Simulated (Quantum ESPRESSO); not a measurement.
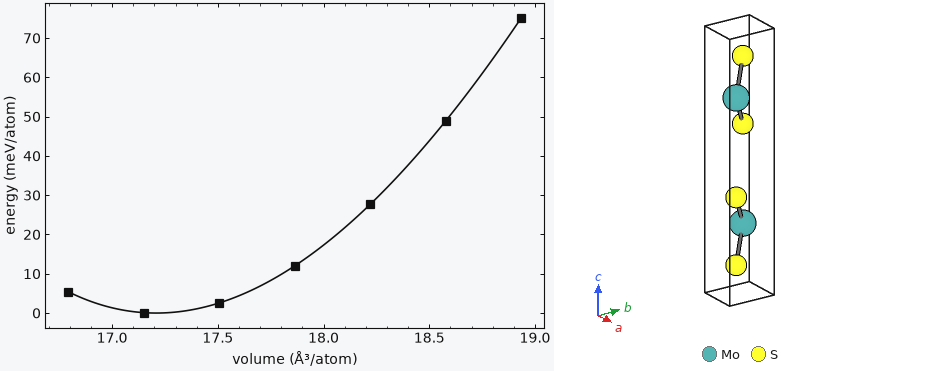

The figure shows the energy against volume for MoS₂, space group P6_3/mmc (No. 194). The conventional cell is drawn beside the plot.

The given structure:
```
Mo S
1.0
     3.16900    0.00000    0.00000
    -1.58450    2.74443    0.00000
     0.00000    0.00000   12.32400
Mo S
2 4
Direct
  0.66667 0.33333 0.75000
  0.33333 0.66667 0.25000
  0.66667 0.33333 0.37700
  0.33333 0.66667 0.87700
  0.66667 0.33333 0.12300
  0.33333 0.66667 0.62300
```

Method: plane-wave DFT, no spin polarisation; energies at scaled volumes of the given cell, shape and fractions fixed, counted from the fit's minimum, third-order Birch-Murnaghan fit (Quantum ESPRESSO 7.5). Level: LDA.

- k mesh: 10×10×3
- occupations: Fermi–Dirac
- smearing width: 0.05 eV
- potentials: GBRV 1.5 LDA
- wave cutoff: 612.3 eV
- density cutoff: 4898 eV

This calculation gives: equilibrium volume 17.21 Å³/atom and bulk modulus 165 GPa.

Now S is replaced by Te on all its sites, which gives Te₂Mo in the same structure. The second calculation uses k mesh 9×9×2. How do these quantities change?

The equilibrium volume rises from 17.21 to 24.51 Å³/atom (+42 %) and the bulk modulus falls from 165 to 111 GPa (−33 %).

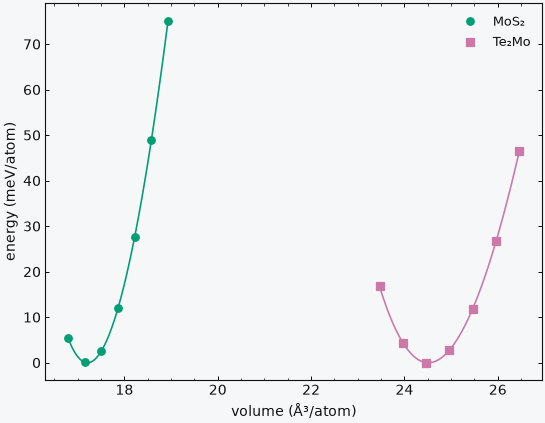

The two results together.

For both, limits of the calculation: the atomic fractions, and in a volume scan the shape, are frozen while scaling, which makes layered, chain and framework solids too stiff.

V0 and the bulk modulus come from third-order Birch–Murnaghan fits.

Timing: of two timed runs behind this (LDA equation of state; inputs of 6 atoms), the shorter took 5.5 min of wall time and the longer 7.1 min, on 2 MPI ranks of Arm Neoverse V1. Launch command: `OMP_NUM_THREADS=1 mpirun -n 2 pw.x -nk 2 -in pw.in > pw.out`. The hosts were shared with other jobs, which can slow a run.
